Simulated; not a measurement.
**Run report: Mo24Te47Br, geometry relaxation (part 4 of 6)**

The same run, continued: Mo24Te47Br (defect cell, 72 atoms in the cell); DFT PBE, scalar-relativistic, plane waves, PAW, spin-polarised; cutoff 420 eV, 2×2×2 k-mesh, Gaussian smearing of 0.01 eV, collinear spins. The structure derives from a Materials Project entry. It belongs to a series of runs on one base structure; here: Br on a Te site (f), charge +0, atoms relaxed at the host's cell.

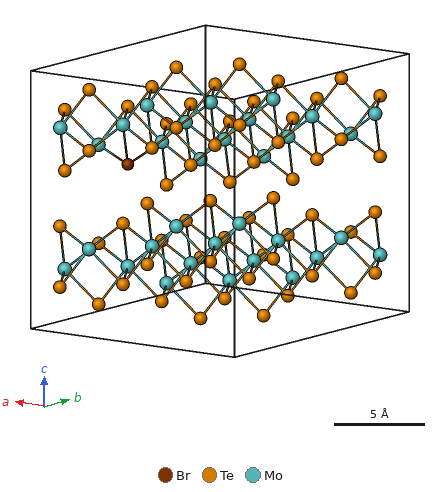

The geometry at step 5 of the log (ball-and-stick view of the cell of the calculation, seen at an oblique angle).

Output, continued:
```
  k-point 7 ↓: bands = ["-50.4287", "-50.4261", "-50.4255", "-50.3201", "-50.3198", "-50.3195", "-50.2929", "-50.2924", "-50.2904", "-50.2900", ... 448 levels left out ..., "8.0586", "8.0659", "8.0691", "8.0766", "8.0774", "8.0776", "8.0898", "8.1205", "8.1476", "8.1797", "8.1927", "8.2368", "8.2485", "8.2555", "8.2620", "8.3135", "8.3140", "8.4972", "8.5854", "8.6656", "8.6767", "8.7309", "8.7314", "8.7471", "8.7652", "8.7666", "8.8054", "8.8531", "8.9188",
      "8.9309", "8.9323", "8.9361", "8.9393", "8.9427", "8.9447", "8.9576", "8.9680", "8.9704", "8.9721", "8.9758", "8.9769", "9.0067", "9.0250", "9.0610", "9.0795", "9.0803", "9.0804", "9.0906", "9.1025", "9.1147", "9.1200", "9.1239", "9.1296", "9.1538", "9.1792", "9.2017", "9.2049", "9.2484", "9.3171", "9.3709", "9.3716", "9.5242", "9.5487", "9.5809", "9.5929", "9.6213", "9.6457", "9.6657", "9.6712",
      "9.8191", "9.8408", "9.8999", "9.9142", "9.9604", "9.9610", "9.9616", "9.9622", "9.9689", "10.0628", "10.0699", "10.0774", "10.0819", "10.0822", "10.0924", "10.1042", "10.1504", "10.1661", "10.1999", "10.2020", "11.5784", "11.6411", "11.6940", "11.7189", "11.7312", "11.7427", "11.7575", "11.7579", "11.7794", "11.7801", "11.7835", "11.7874", "11.7929", "11.7957", "11.7975", "11.7981", "11.8384", "11.8769", "11.8978", "11.9000",
      "11.9027", "11.9683", "11.9980", "12.0151", "12.0284", "12.0313", "12.0317", "12.0322", "12.0627", "12.0760", "12.1203", "12.1285", "12.1813", "12.2431", "12.3035", "12.3485", "12.3494", "12.3785", "12.4574", "12.4614", "12.4907", "12.4995", "12.5019", "12.5198", "12.5206", "12.5248", "12.5341", "12.5505", "12.5783", "12.6449", "12.6670", "12.6886", "12.6912", "12.6974", "12.7016", "12.7095", "12.7598", "12.7739", "12.8042", "12.8046",
      "12.8284", "12.9805", "13.0848", "13.0976", "13.0986", "13.0989", "13.1005", "13.1167", "13.1244", "13.1255", "13.1259", "13.1273", "13.4421", "13.6102", "13.6296", "13.6382", "13.6386", "13.6450", "13.8250", "13.8254", "13.8334", "13.8492", "13.8503", "13.8516", "13.8519", "13.8526", "13.8542", "13.8556", "13.8646", "13.9021", "13.9062", "13.9067", "13.9670", "14.0285", "14.0296", "14.0368", "14.8911", "14.9136", "14.9173", "14.9235",
      "15.4493", "15.4793", "15.4958", "15.5095", "15.5221", "15.5224", "15.5243", "15.5436", "15.7932", "15.8398", "15.8479"]
--- Relaxed structure (5 steps of the walk, 5 accepted, 0 SCFs on fresh bases) ---
  F+E_penalty+E_count = -449804.20221747 eV   max|allowed force component| = 1.894e-2 eV/Å
  atoms:
    - { symbol: Br, position: [0.6667509900975086, 0.16682408874806126, 0.6446549019189696] }
    - { symbol: Te, position: [0.33400799734642034, 1.0008066503732005, 0.6312821362048752] }
    - { symbol: Te, position: [0.4999975351898659, 0.3328022807364244, 0.6313527205774299] }
    - { symbol: Te, position: [0.16540092972809792, 0.1668052025560697, 0.6315466925998681] }
    - { symbol: Te, position: [0.8327719069984311, 1.0000752052315385, 0.631428464730937] }
    - { symbol: Te, position: [0.6667008550072384, 0.6654538346205942, 0.6315967363397923] }
    - { symbol: Te, position: [0.3334618091167964, 0.5001677038928349, 0.6320054365509712] }
    - { symbol: Te, position: [-0.0005079394354469968, 0.33353659203127667, 0.6313395054208977] }
    - { symbol: Te, position: [0.500709924313842, 0.8341492589061549, 0.6312220657446097] }
    - { symbol: Te, position: [0.168099701406056, 0.6681948428948481, 0.6316771729055225] }
    - { symbol: Te, position: [0.8334136103809695, 0.4995612200521881, 0.6312873175377803] }
    - { symbol: Te, position: [1.00013573098601, 0.8335195921060142, 0.6319690349576526] }
    - { symbol: Te, position: [0.8335766412715918, 0.3335539837644266, 0.13195391529604772] }
    - { symbol: Te, position: [0.5000087226680263, 0.1667552310972695, 0.13191149700011778] }
    - { symbol: Te, position: [0.6667881804733038, 0.5000954921252925, 0.13211951018499418] }
    - { symbol: Te, position: [0.3334489142241762, 0.33347020307422515, 0.1321632847651628] }
    - { symbol: Te, position: [1.000170470030961, 0.16677166520614162, 0.1321331314026232] }
    - { symbol: Te, position: [0.8335082246765054, 0.8334095622363796, 0.13216474301725925] }
    - { symbol: Te, position: [0.5001000724709095, 0.6667126155081486, 0.13217164640984366] }
    - { symbol: Te, position: [0.1668658015368798, 0.5001237150997805, 0.132162511806603] }
    - { symbol: Te, position: [0.6667927994927928, -2.3527197726803633e-5, 0.13193019460986857] }
    - { symbol: Te, position: [0.33345325549735855, 0.8334234328989746, 0.1320982029543537] }
    - { symbol: Te, position: [0.00015609062038191013, 0.6668201591974955, 0.13216744721760354] }
    - { symbol: Te, position: [0.16674718821303303, 1.000051152319281, 0.13217098971740812] }
    - { symbol: Te, position: [0.8332604769178584, 0.33323062680818627, 0.3678606285498816] }
    - { symbol: Te, position: [0.5003159922368371, 0.16674555545033015, 0.3678937252670024] }
    - { symbol: Te, position: [0.6667870067718724, 0.5000038257242048, 0.3680108496936087] }
    - { symbol: Te, position: [0.3335324927503708, 0.33343807202187276, 0.3680764073671342] }
    - { symbol: Te, position: [1.0000682145760287, 0.1667671695458989, 0.36800250570734067] }
    - { symbol: Te, position: [0.8334679311726665, 0.8334922524550358, 0.3680667370840331] }
    - { symbol: Te, position: [0.5001402804028408, 0.6668386319154863, 0.36805499858517976] }
    - { symbol: Te, position: [0.166748176945687, 0.5000409721658674, 0.36807242990613587] }
    - { symbol: Te, position: [0.666788549520521, 0.0002799992030975842, 0.3678706110843215] }
    - { symbol: Te, position: [0.33355926945863423, 0.8335258814192196, 0.36802511004186395] }
    - { symbol: Te, position: [7.88890129418407e-5, 0.6667045793528704, 0.3680733494659312] }
    - { symbol: Te, position: [0.16687419612419174, 1.0000865341541123, 0.3680643322396274] }
    - { symbol: Te, position: [0.6667876950026802, 0.16687041800955002, 0.868920562401418] }
    - { symbol: Te, position: [0.3336482499223681, 1.0009997203917347, 0.8677156086464075] }
    - { symbol: Te, position: [0.4994777077354211, 0.33262947055159897, 0.8676521501904124] }
    - { symbol: Te, position: [0.16624818869222394, 0.16680383589904588, 0.8668535625934631] }
    - { symbol: Te, position: [0.8326047820290265, 0.9995499837601595, 0.8675915180320481] }
    - { symbol: Te, position: [0.666683535782827, 0.6662791868269872, 0.8667800123610968] }
    - { symbol: Te, position: [0.3334881269821713, 0.5001924697294151, 0.8660044984456964] }
    - { symbol: Te, position: [-0.00014632491397231773, 0.33408131801185675, 0.8676660314749418] }
    - { symbol: Te, position: [0.5009133593935575, 0.8337944895773628, 0.8677407076136371] }
    - { symbol: Te, position: [0.16728047730858767, 0.6673711185969156, 0.8667262795518712] }
    - { symbol: Te, position: [0.8339535860874273, 0.4999172718614342, 0.8677017935669114] }
    - { symbol: Te, position: [1.000139022795985, 0.8335226378252638, 0.8660475791666276] }
    - { symbol: Mo, position: [0.6667593475782541, 0.16674665360720997, 0.24972448690066912] }
    - { symbol: Mo, position: [0.33357030871916105, 1.0001299027940747, 0.25004278432594684] }
    - { symbol: Mo, position: [0.5001638483638498, 0.3333718916682213, 0.2500481969927397] }
    - { symbol: Mo, position: [0.16680503892865262, 0.16677013832696194, 0.250123974948849] }
    - { symbol: Mo, position: [0.8334411402363322, 1.0001450559338279, 0.25004437330856893] }
    - { symbol: Mo, position: [0.666808292224523, 0.6667285301635503, 0.2501171106686104] }
    - { symbol: Mo, position: [0.33346377590086296, 0.5000970870007795, 0.25015203457544494] }
    - { symbol: Mo, position: [8.567641010584492e-5, 0.33340671865594723, 0.2500482005294722] }
    - { symbol: Mo, position: [0.5001425702432511, 0.833517137170255, 0.2500409375490002] }
    - { symbol: Mo, position: [0.16685199099861178, 0.6668049205694023, 0.25012046727128234] }
    - { symbol: Mo, position: [0.8334209924010157, 0.5000467115086613, 0.25005133330855905] }
    - { symbol: Mo, position: [1.0001317633417044, 0.8334150171399172, 0.25015381706026973] }
    - { symbol: Mo, position: [0.8346226234278242, 0.33479204769297477, 0.7501127329259695] }
    - { symbol: Mo, position: [0.4988353333851648, 0.1666846949218779, 0.750105956228616] }
    - { symbol: Mo, position: [0.6667743364607768, 0.4982605641131034, 0.7496327932566605] }
    - { symbol: Mo, position: [0.33370964386496293, 0.33201633969053834, 0.7489623776774947] }
    - { symbol: Mo, position: [0.9983146518320728, 0.16688085229798796, 0.7496413808302478] }
    - { symbol: Mo, position: [0.8320548111509966, 0.8337704743292879, 0.7489569427501103] }
    - { symbol: Mo, position: [0.5014463458879457, 0.6687781255910524, 0.7489391227942123] }
    - { symbol: Mo, position: [0.16499789544950122, 0.4996690948817014, 0.7489631469112928] }
    - { symbol: Mo, position: [0.6665659946731727, -0.0011193507453444078, 0.7501117010431576] }
    - { symbol: Mo, position: [0.3354637647456978, 0.8355490052954946, 0.7496392779783495] }
    - { symbol: Mo, position: [-0.0004989916773365244, 0.6649949278703182, 0.7489603595609049] }
    - { symbol: Mo, position: [0.1685940360324356, 1.0015911229858034, 0.7489587609957932] }
--- Löwdin populations: 72 sites ---
  site symbol       q [e]    m [muB]
     0     Br      6.9140     0.0000
     1     Te     15.8920    -0.0000
     2     Te     15.8924    -0.0000
     3     Te     15.8872     0.0000
     4     Te     15.8923    -0.0000
     5     Te     15.8875     0.0000
     6     Te     15.8955     0.0000
     7     Te     15.8922     0.0000
     8     Te     15.8921     0.0000
     9     Te     15.8878    -0.0000
    10     Te     15.8919     0.0000
    11     Te     15.8956     0.0000
    12     Te     15.8908     0.0000
    13     Te     15.8908    -0.0000
    14     Te     15.8902     0.0000
    15     Te     15.8897    -0.0000
    16     Te     15.8902    -0.0000
    17     Te     15.8897    -0.0000
    18     Te     15.8897     0.0000
    19     Te     15.8896    -0.0000
    20     Te     15.8908    -0.0000
    21     Te     15.8903     0.0000
    22     Te     15.8897    -0.0000
    23     Te     15.8897     0.0000
    24     Te     15.8949     0.0000
    25     Te     15.8948    -0.0000
    26     Te     15.8900     0.0000
    27     Te     15.8900    -0.0000
    28     Te     15.8900    -0.0000
    29     Te     15.8900    -0.0000
    30     Te     15.8900     0.0000
    31     Te     15.8899    -0.0000
    32     Te     15.8949    -0.0000
    33     Te     15.8900     0.0000
    34     Te     15.8900    -0.0000
    35     Te     15.8900     0.0000
    36     Te     15.9245    -0.0000
    37     Te     15.8718    -0.0000
    38     Te     15.8725    -0.0000
    39     Te     15.8919     0.0000
    40     Te     15.8725    -0.0000
    41     Te     15.8921     0.0000
    42     Te     15.8973     0.0000
    43     Te     15.8722     0.0000
    44     Te     15.8717    -0.0000
    45     Te     15.8925    -0.0000
    46     Te     15.8717     0.0000
    47     Te     15.8973     0.0000
    48     Mo     14.0313    -0.0000
    49     Mo     14.0309    -0.0000
    50     Mo     14.0309     0.0000
    51     Mo     14.0310     0.0000
    52     Mo     14.0309     0.0000
    53     Mo     14.0310     0.0000
    54     Mo     14.0307     0.0000
    55     Mo     14.0309     0.0000
    56     Mo     14.0309    -0.0000
    57     Mo     14.0310    -0.0000
    58     Mo     14.0309    -0.0000
    59     Mo     14.0306     0.0000
    60     Mo     13.9980     0.0000
    61     Mo     13.9980    -0.0000
    62     Mo     14.0385    -0.0000
    63     Mo     14.0329     0.0000
    64     Mo     14.0385    -0.0000
    65     Mo     14.0329     0.0000
    66     Mo     14.0328    -0.0000
    67     Mo     14.0329    -0.0000
    68     Mo     13.9980    -0.0000
    69     Mo     14.0385     0.0000
    70     Mo     14.0328    -0.0000
    71     Mo     14.0328    -0.0000
  spilling = 0.004199 (of n_electrons = 1095.000000)
```

Run time: the PBE relaxation behind this (72 atoms in its input) needed 47 min of wall time on 8 threads of Intel Xeon Platinum 8488C (Sapphire Rapids), with a peak memory of 14 GiB. Command: `dft run input.yaml --threads 8 --pin off --max-ram 20480MiB --backend cpu --events-out ev --progress --plain --runs-dir out`. The machine was shared, and the program was a development build.
